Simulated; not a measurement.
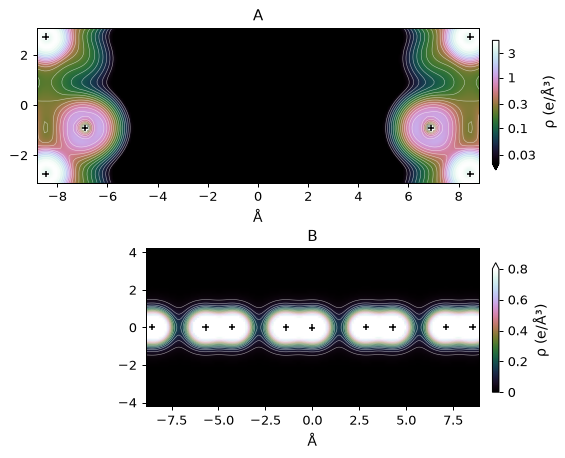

The valence electron density of 2 systems, each on a plane through atoms (crosses mark nuclei in the plane).

Computed with DFT PBE+D3(BJ), scalar-relativistic, plane waves, PAW.

System 1: WS$_{2}$, the (110) plane of the conventional cell. Space group P-6m2; a cell that goes back to a database of computed crystals (as listed there, or changed since), not necessarily the ambient phase.

```xyz
3
Lattice="3.1597 0.0000 0.0000 -1.5799 2.7364 0.0000 0.0000 0.0000 16.9395" Properties=species:S:1:pos:R:3 pbc="T T T"
W     0.0000    1.8243    0.0000
S     1.5799    0.9121   15.3634
S     1.5799    0.9121    1.5760
```

System 2: C (slab), the (110) plane of the calculation cell, a cut from vacuum to vacuum. 

```
CELL_PARAMETERS angstrom
9.86020 0.00000 0.00000
-4.93010 8.53918 0.00000
0.00000 0.00000 20.03801
ATOMIC_POSITIONS crystal
C 0.41667 0.33333 0.39924
C 0.41639 0.58321 0.39894
C 0.41660 0.83333 0.39842
C 0.41666 0.08335 0.39906
C 0.66665 0.33335 0.39907
C 0.66679 0.58314 0.39885
C 0.66680 0.83357 0.39892
C 0.66666 0.08341 0.39895
C 0.91664 0.33333 0.39904
C 0.91667 0.58332 0.39884
C 0.91667 0.83336 0.39837
C 0.91672 0.08338 0.39848
C 0.16662 0.33332 0.39904
C 0.16663 0.58334 0.39862
C 0.16664 0.83333 0.39871
C 0.16665 0.08336 0.39894
C 0.33333 0.16670 0.39920
C 0.33326 0.41660 0.39919
C 0.33323 0.66666 0.39836
C 0.33330 0.91667 0.39872
C 0.58332 0.16671 0.39909
C 0.58333 0.41662 0.39900
C 0.58329 0.66655 0.39928
C 0.58322 0.91679 0.39876
C 0.83334 0.16667 0.39887
C 0.83331 0.41667 0.39905
C 0.83334 0.66663 0.39861
C 0.83357 0.91684 0.39827
C 0.08333 0.16668 0.39882
C 0.08332 0.41668 0.39894
C 0.08331 0.66666 0.39870
C 0.08333 0.91668 0.39869
```

> Match each panel to its system.

Panel A is system 1, WS$_{2}$: the plane holds W and S. W–S (2.41 Å): ρ is about 0.63 e/Å³ halfway. Panel B is system 2, C: the plane holds C. C–C (1.42 Å): the density is about 2 e/Å³ at the midpoint.

Wall time of the runs: PBE+D3(BJ) single point (32 atoms), 5.8 s on 4 threads of AMD EPYC 9R45 (Zen 5); PBE+D3(BJ) cell relaxation (3 atoms), 11 s on 4 threads of Intel Xeon 6975P-C (Granite Rapids). Launch command of the longer: `dft run input.yaml --threads 4 --pin off --max-ram 8192MiB --backend cpu --events-out ev --progress --plain --runs-dir out`. The times give a sense of scale, and aren't a controlled comparison. The hosts were shared, so the times are rough. The program was a development build.
